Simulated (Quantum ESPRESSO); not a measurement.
# Single-point calculation of MgO (part 2 of 2)

Continued. System: MgO (P-6m2, 2 atoms in the cell). Method: Kohn-Sham DFT of a periodic cell, PBE, SSSP 1.3 efficiency PBE, no spin polarisation (Quantum ESPRESSO 7.5); cutoff 748.31 eV, 10×10×10 k-mesh, fermi-dirac of 0.05 eV. The structure derives from a Materials Project entry. The volume is scaled by 0.98.

Geometry of the input (Å; fractional positions):
```
2.9183  0.0000  0.0000
-1.4592  2.5273  0.0000
0.0000  0.0000  2.6617
Mg 0.0000  0.0000  0.0000
O  0.3333  0.6667  0.5000
```

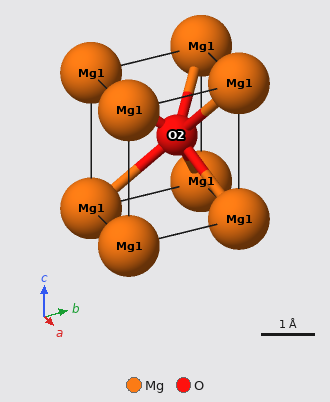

Fig. 1: The structure (ball-and-stick view of the cell of the calculation, seen slightly off an axis; atoms are numbered from 1 in the order of the input). An atom can appear more than once, as a periodic image.

Output, continued:
```
   -10.6995   0.8362   5.2164   5.5579  13.3844  16.0007  22.3822  23.0332
    23.7771

          k = 0.0000 0.1155-0.5482 (   940 PWs)   bands (ev):

   -10.5756   0.4726   5.2861   5.6104  14.6363  14.7130  23.0047  23.0893
    23.2382

          k = 0.0000 0.2309 0.0000 (   907 PWs)   bands (ev):

   -11.4293   3.2267   4.9030   5.5007  10.7378  17.3304  19.7473  22.4362
    26.2035

          k = 0.0000 0.2309 0.1096 (   915 PWs)   bands (ev):

   -11.3440   3.2763   4.9318   4.9487  11.1317  17.4082  19.9761  22.4996
    24.6749

          k = 0.0000 0.2309 0.2193 (   918 PWs)   bands (ev):

   -11.1098   3.1412   4.0030   5.0713  11.9207  17.4764  20.2964  22.6350
    23.4573

          k = 0.0000 0.2309 0.3289 (   917 PWs)   bands (ev):

   -10.7951   2.0990   4.0313   5.2290  12.7308  17.0996  20.4406  22.6617
    23.0597

          k = 0.0000 0.2309 0.4386 (   917 PWs)   bands (ev):

   -10.5151   1.1834   4.2594   5.3619  13.4495  16.2957  20.9518  22.4668
    22.5801

          k = 0.0000 0.2309-0.5482 (   936 PWs)   bands (ev):

   -10.4009   0.8421   4.3592   5.4139  13.8208  15.8266  21.5972  21.9522
    22.3337

          k = 0.0000 0.3464 0.0000 (   915 PWs)   bands (ev):

   -11.0944   2.0004   4.6797   5.6109  11.7784  16.5680  19.6879  23.1662
    25.5584

          k = 0.0000 0.3464 0.1096 (   909 PWs)   bands (ev):

   -11.0169   2.0954   4.7247   5.0907  12.0551  16.6312  19.9937  23.1171
    23.7285

          k = 0.0000 0.3464 0.2193 (   916 PWs)   bands (ev):

   -10.8049   2.3374   3.9538   4.8454  12.5674  16.7405  20.4481  22.2322
    22.8930

          k = 0.0000 0.3464 0.3289 (   919 PWs)   bands (ev):

   -10.5217   2.3518   3.0939   5.0008  12.8934  16.7903  20.1727  22.0452
    22.4146

          k = 0.0000 0.3464 0.4386 (   916 PWs)   bands (ev):

   -10.2719   1.6553   3.2420   5.1320  12.8950  16.8413  20.1963  21.6053
    21.9025

          k = 0.0000 0.3464-0.5482 (   908 PWs)   bands (ev):

   -10.1706   1.3478   3.3654   5.1835  12.8237  16.8906  20.6538  20.9251
    21.6891

          k = 0.0000 0.4619 0.0000 (   908 PWs)   bands (ev):

   -10.7989   1.1285   4.5087   5.7034  12.3534  16.3798  19.3327  23.6551
    25.0168

          k = 0.0000 0.4619 0.1096 (   908 PWs)   bands (ev):

   -10.7288   1.2435   4.5530   5.2309  12.5474  16.3339  19.7040  23.4776
    23.4847

          k = 0.0000 0.4619 0.2193 (   904 PWs)   bands (ev):

   -10.5374   1.5622   4.1520   4.6720  12.8474  16.1962  20.4890  21.9844
    22.9362

          k = 0.0000 0.4619 0.3289 (   907 PWs)   bands (ev):

   -10.2833   1.9919   3.0169   4.8254  12.7459  16.3017  20.5905  21.5846
    22.1728

          k = 0.0000 0.4619 0.4386 (   914 PWs)   bands (ev):

   -10.0606   2.0777   2.4999   4.9550  12.2628  16.8808  20.3555  21.0561
    21.5286

          k = 0.0000 0.4619-0.5482 (   912 PWs)   bands (ev):

    -9.9709   1.8095   2.6331   5.0059  12.0039  17.3031  20.2177  20.6473
    21.2823

          k = 0.0000-0.5774 0.0000 (   906 PWs)   bands (ev):

   -10.6791   0.8107   4.4454   5.7395  12.4866  16.5245  19.0082  23.8149
    24.8074

          k = 0.0000-0.5774 0.1096 (   908 PWs)   bands (ev):

   -10.6121   0.9320   4.4894   5.2863  12.6594  16.3669  19.4368  23.5042
    23.5821

          k = 0.0000-0.5774 0.2193 (   904 PWs)   bands (ev):

   -10.4295   1.2703   4.2409   4.6078  12.9020  16.0182  20.3564  22.1469
    22.9267

          k = 0.0000-0.5774 0.3289 (   896 PWs)   bands (ev):

   -10.1875   1.7405   3.1229   4.7604  12.6441  16.0838  20.7423  21.5906
    22.0800

          k = 0.0000-0.5774 0.4386 (   910 PWs)   bands (ev):

    -9.9760   2.1787   2.3024   4.8893  11.9980  16.7861  20.4490  21.0271
    21.4000

          k = 0.0000-0.5774-0.5482 (   904 PWs)   bands (ev):

    -9.8909   2.0022   2.3647   4.9400  11.6826  17.3227  19.9679  20.8460
    21.1447

          k = 0.1000 0.1732 0.0000 (   917 PWs)   bands (ev):

   -11.5087   3.6170   4.9073   5.4738  10.4403  17.5414  19.8400  22.1634
    26.3673

          k = 0.1000 0.1732 0.1096 (   912 PWs)   bands (ev):

   -11.4216   3.6411   4.9010   4.9561  10.8635  17.6217  20.0565  22.1936
    25.3161

          k = 0.1000 0.1732 0.2193 (   916 PWs)   bands (ev):

   -11.1824   3.2184   4.2127   5.0820  11.7130  17.6561  20.3958  22.2640
    24.4401

          k = 0.1000 0.1732 0.3289 (   917 PWs)   bands (ev):

   -10.8603   2.0161   4.3534   5.2456  12.6201  17.1628  20.6526  22.4834
    23.8262

          k = 0.1000 0.1732 0.4386 (   932 PWs)   bands (ev):

   -10.5733   1.0730   4.5692   5.3836  13.5114  16.1839  21.2180  22.6589
    22.8889

          k = 0.1000 0.1732-0.5482 (   934 PWs)   bands (ev):

   -10.4560   0.7244   4.6601   5.4377  14.0810  15.5212  21.9838  21.9866
    22.7393

          k = 0.1000 0.2887 0.0000 (   912 PWs)   bands (ev):

   -11.2143   2.5046   4.5785   5.5724  11.5638  16.8405  19.7341  22.6897
    25.8344

          k = 0.1000 0.2887 0.1096 (   909 PWs)   bands (ev):

   -11.1340   2.5845   4.6277   5.0382  11.8725  16.9377  20.0166  22.3693
    24.7543

          k = 0.1000 0.2887 0.2193 (   913 PWs)   bands (ev):

   -10.9138   2.7445   3.9209   4.7653  12.4601  17.1445  20.2982  21.7356
    23.8994

          k = 0.1000 0.2887 0.3289 (   919 PWs)   bands (ev):

   -10.6191   2.3040   3.4515   4.9393  12.9375  17.1656  19.8523  22.0374
    22.8273

          k = 0.1000 0.2887 0.4386 (   920 PWs)   bands (ev):

   -10.3583   1.4847   3.6666   5.0871  13.1741  16.8655  20.0121  21.6531
    22.3387

          k = 0.1000 0.2887-0.5482 (   920 PWs)   bands (ev):

   -10.2524   1.1640   3.7797   5.1453  13.2242  16.7020  20.5878  20.8143
    22.3967

          k = 0.1000 0.4041 0.0000 (   909 PWs)   bands (ev):

   -10.8953   1.5520   4.2629   5.6746  12.4642  16.3776  19.5123  23.3575
    25.2891

          k = 0.1000 0.4041 0.1096 (   906 PWs)   bands (ev):

   -10.8226   1.6582   4.3149   5.1910  12.6558  16.4389  19.8571  22.6573
    24.3247

          k = 0.1000 0.4041 0.2193 (   913 PWs)   bands (ev):

   -10.6243   1.9472   4.0828   4.4690  12.9406  16.5754  20.5564  21.3545
    23.2571

          k = 0.1000 0.4041 0.3289 (   915 PWs)   bands (ev):

   -10.3603   2.2802   2.9938   4.6485  12.9085  16.8262  20.0523  21.5594
    22.1090

          k = 0.1000 0.4041 0.4386 (   912 PWs)   bands (ev):

   -10.1285   1.9402   2.8522   4.8056  12.5758  17.2694  19.6235  20.8191
    22.1074

          k = 0.1000 0.4041-0.5482 (   912 PWs)   bands (ev):

   -10.0348   1.6542   2.9813   4.8677  12.3827  17.5643  19.4555  20.4100
    22.1302

          k = 0.1000 0.5196 0.0000 (   903 PWs)   bands (ev):

   -10.6832   1.0020   4.0761   5.7397  12.8628  16.4846  18.9897  23.8956
    24.9443

          k = 0.1000 0.5196 0.1096 (   910 PWs)   bands (ev):

   -10.6160   1.1198   4.1298   5.2897  12.9951  16.4148  19.3931  23.2221
    23.8786

          k = 0.1000 0.5196 0.2193 (   906 PWs)   bands (ev):

   -10.4328   1.4477   4.1896   4.3351  13.1190  16.2669  20.3236  21.8762
    22.7072

          k = 0.1000 0.5196 0.3289 (   910 PWs)   bands (ev):

   -10.1899   1.9004   3.1229   4.4779  12.7785  16.4421  20.5572  21.2954
    21.8047

          k = 0.1000 0.5196 0.4386 (   908 PWs)   bands (ev):

    -9.9777   2.2436   2.3817   4.6400  12.1519  17.1161  19.6113  20.7966
    21.9874

          k = 0.1000 0.5196-0.5482 (   908 PWs)   bands (ev):

    -9.8922   1.9904   2.5127   4.7044  11.8536  17.7437  18.8437  20.7018
    21.9831

          k = 0.2000 0.3464 0.0000 (   919 PWs)   bands (ev):

   -10.9327   1.8534   3.9600   5.6638  12.6303  16.4227  19.5747  23.0665
    25.4656

          k = 0.2000 0.3464 0.1096 (   911 PWs)   bands (ev):

   -10.8590   1.9526   4.0218   5.1764  12.8082  16.5566  19.9134  22.1748
    25.2373

          k = 0.2000 0.3464 0.2193 (   915 PWs)   bands (ev):

   -10.6578   2.2159   4.0777   4.1917  13.0509  16.9183  20.5884  20.7473
    23.7193

          k = 0.2000 0.3464 0.3289 (   910 PWs)   bands (ev):

   -10.3899   2.4233   3.0792   4.4071  13.0190  17.3929  19.4022  21.5260
    22.1217

          k = 0.2000 0.3464 0.4386 (   911 PWs)   bands (ev):

   -10.1545   1.8856   3.1044   4.5940  12.7578  17.7762  18.9352  20.6956
    22.3125

          k = 0.2000 0.3464-0.5482 (   914 PWs)   bands (ev):

   -10.0593   1.5932   3.2264   4.6683  12.6045  17.8896  18.9476  20.1915
    22.5041

          k = 0.2000 0.4619 0.0000 (   905 PWs)   bands (ev):

   -10.6897   1.4238   3.3950   5.7401  13.4754  16.4221  18.9281  24.0009
    25.2227

          k = 0.2000 0.4619 0.1096 (   907 PWs)   bands (ev):

   -10.6222   1.5336   3.4670   5.2917  13.5200  16.5427  19.2642  22.7831
    24.6495

          k = 0.2000 0.4619 0.2193 (   910 PWs)   bands (ev):

   -10.4380   1.8369   3.6597   4.2568  13.4312  16.8166  20.0856  21.2080
    22.8856

          k = 0.2000 0.4619 0.3289 (   911 PWs)   bands (ev):

   -10.1938   2.2417   3.1442   3.9287  12.9950  17.1559  19.8378  20.9939
    21.7305

          k = 0.2000 0.4619 0.4386 (   911 PWs)   bands (ev):

    -9.9804   2.2441   2.7074   4.1513  12.4285  17.5232  19.0373  20.4473
    22.2705

          k = 0.2000 0.4619-0.5482 (   906 PWs)   bands (ev):

    -9.8944   1.9716   2.8404   4.2412  12.1696  17.7490  18.6345  20.2740
    22.5445

          k = 0.2000 0.5774 0.0000 (   902 PWs)   bands (ev):

   -10.5929   1.2752   3.1710   5.7699  13.7562  16.6726  18.4250  24.5937
    25.1424

          k = 0.2000 0.5774 0.1096 (   907 PWs)   bands (ev):

   -10.5279   1.3884   3.2468   5.3365  13.7539  16.7091  18.8305  23.4122
    24.0039

          k = 0.2000 0.5774 0.2193 (   906 PWs)   bands (ev):

   -10.3507   1.7029   3.4501   4.3289  13.5524  16.7814  19.8773  21.6641
    22.3853

          k = 0.2000 0.5774 0.3289 (   912 PWs)   bands (ev):

   -10.1161   2.1360   3.2139   3.7479  12.9777  16.9456  20.1970  20.8600
    21.5548

          k = 0.2000 0.5774 0.4386 (   915 PWs)   bands (ev):

    -9.9114   2.4185   2.5344   3.9787  12.3094  17.1838  19.1158  20.7193
    22.2200

          k = 0.2000 0.5774-0.5482 (   920 PWs)   bands (ev):

    -9.8292   2.1249   2.7014   4.0744  12.0160  17.3110  18.7079  20.6393
    22.5531

          k = 0.3000 0.5196 0.0000 (   904 PWs)   bands (ev):

   -10.5594   1.6773   2.5049   5.7816  14.2165  16.8732  17.9988  25.2407
    25.3543

          k = 0.3000 0.5196 0.1096 (   912 PWs)   bands (ev):

   -10.4951   1.7831   2.5953   5.3538  14.1141  17.0257  18.3803  23.4352
    24.2954

          k = 0.3000 0.5196 0.2193 (   912 PWs)   bands (ev):

   -10.3200   2.0757   2.8433   4.3531  13.7412  17.1998  19.4719  21.4980
    22.4478

          k = 0.3000 0.5196 0.3289 (   912 PWs)   bands (ev):

   -10.0884   2.4732   3.1763   3.2727  13.1008  17.1570  20.0515  20.7743
    21.4272

          k = 0.3000 0.5196 0.4386 (   911 PWs)   bands (ev):

    -9.8864   2.4603   2.8511   3.4724  12.4553  16.8488  19.4421  20.6679
    22.2039

          k = 0.3000 0.5196-0.5482 (   902 PWs)   bands (ev):

    -9.8052   2.1729   2.9974   3.5934  12.1811  16.6529  19.3095  20.5561
    22.7172

     the Fermi energy is     7.4612 ev

!    total energy              =     -75.48717568 Ry
     total all-electron energy =      -551.388277 Ry
     estimated scf accuracy    <          2.0E-10 Ry
     smearing contrib. (-TS)   =      -0.00000000 Ry
     internal energy E=F+TS    =     -75.48717568 Ry

     The total energy is F=E-TS. E is the sum of the following terms:
     one-electron contribution =     -10.36605633 Ry
     hartree contribution      =      10.70045452 Ry
     xc contribution           =      -9.29768626 Ry
     ewald contribution        =     -25.72208939 Ry
     one-center paw contrib.   =     -40.80179823 Ry

     convergence has been achieved in   9 iterations

     Forces acting on atoms (cartesian axes, Ry/au):

     atom    1 type  1   force =     0.00000000    0.00000000    0.00000000
     atom    2 type  2   force =     0.00000000    0.00000000    0.00000000

     Total force =     0.000000     Total SCF correction =     0.000000

     Computing stress (Cartesian axis) and pressure

          total   stress  (Ry/bohr**3)                   (kbar)     P=       23.20
   0.00014369   0.00000000   0.00000000           21.14        0.00        0.00
   0.00000000   0.00014369  -0.00000000            0.00       21.14       -0.00
   0.00000000   0.00000000   0.00018584            0.00        0.00       27.34

=------------------------------------------------------------------------------=
   JOB DONE.
=------------------------------------------------------------------------------=
```

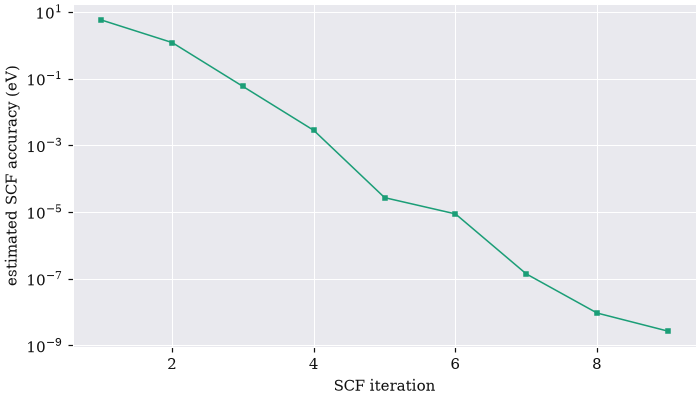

Fig. 2: Convergence of the self-consistent field: estimated SCF accuracy against the iteration. The field takes 9 iterations in all.

Summary:

```csv
quantity,value
outcome,converged
space group (tolerance 0.01 Å),P-6m2 (187)
electrons treated,8
free energy,−1027.0553 eV
Fermi energy,7.461 eV
gap on the k-point mesh,3.16 eV
pressure,2.32 GPa
largest force (length of the vector),under 0.001 eV/Å
hardware,"1 thread of AMD EPYC (Zen 4), 16 GiB of memory available, shared host"
wall time,7.3 s
peak memory,0.06 GiB
```
